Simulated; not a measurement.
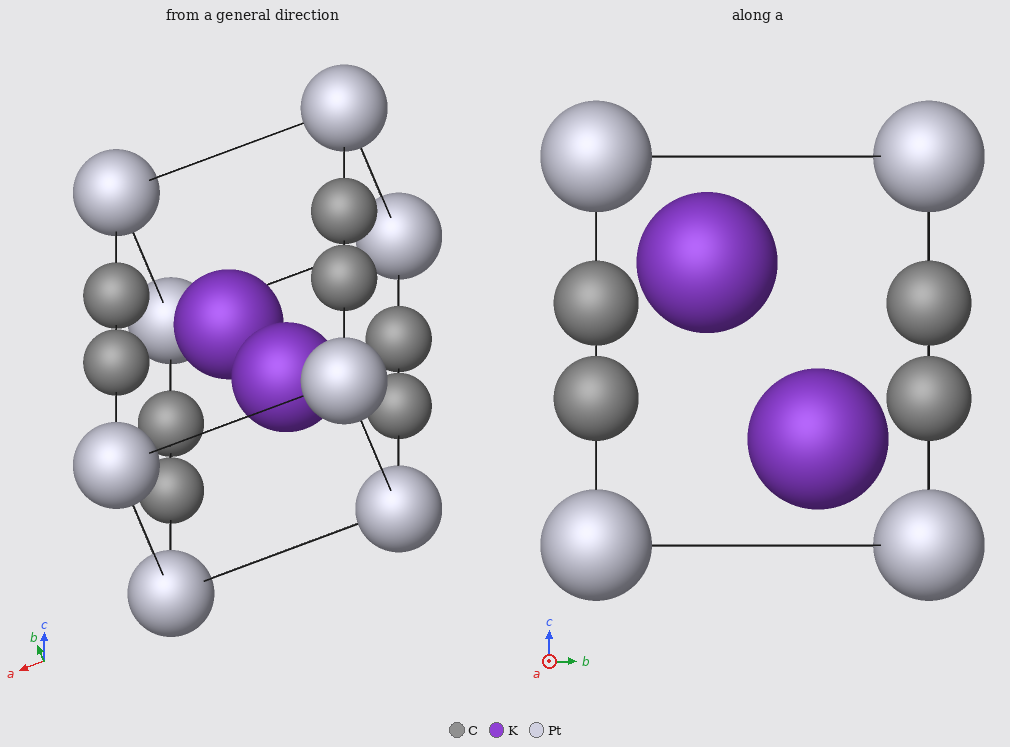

Crystal structure, spheres-only style, seen from a general direction and along the a axis. The box is the conventional unit cell; atoms on or close to its faces, edges and corners are drawn wherever they repeat.

Cell constants: a = 5.222 Å, b = 5.222 Å, c = 5.281 Å, α = 90.00°, β = 90.00°, γ = 120.00°.

Question: Give the chemical formula.

Answer: K2PtC2. The cell holds 2 K, 1 Pt, 2 C, counting shared atoms by their share.

Question: Identify the space group.

Answer: P-3m1 (No. 164), with C on 2c, K on 2d and Pt on 1a.

The structure comes from a structure listed in the Materials Project. Earlier steps of the study, as a rule a relaxation of our own, may have changed the cell and positions, so they can lie some per cent off the listed ones. It was run through an electronic-structure code as a DFT input.

At this level of theory the run's own cell isn't at rest (force components up to 0.9 eV/Å), so its distances can differ from those at equilibrium, the more so the softer the solid.

Time and hardware: the PBEsol single point with spin-orbit coupling behind this (5 atoms in its input) took 49 s on 8 threads of Arm Neoverse V1, with a peak memory of 1.2 GiB. The host was shared, and the program was a development build.
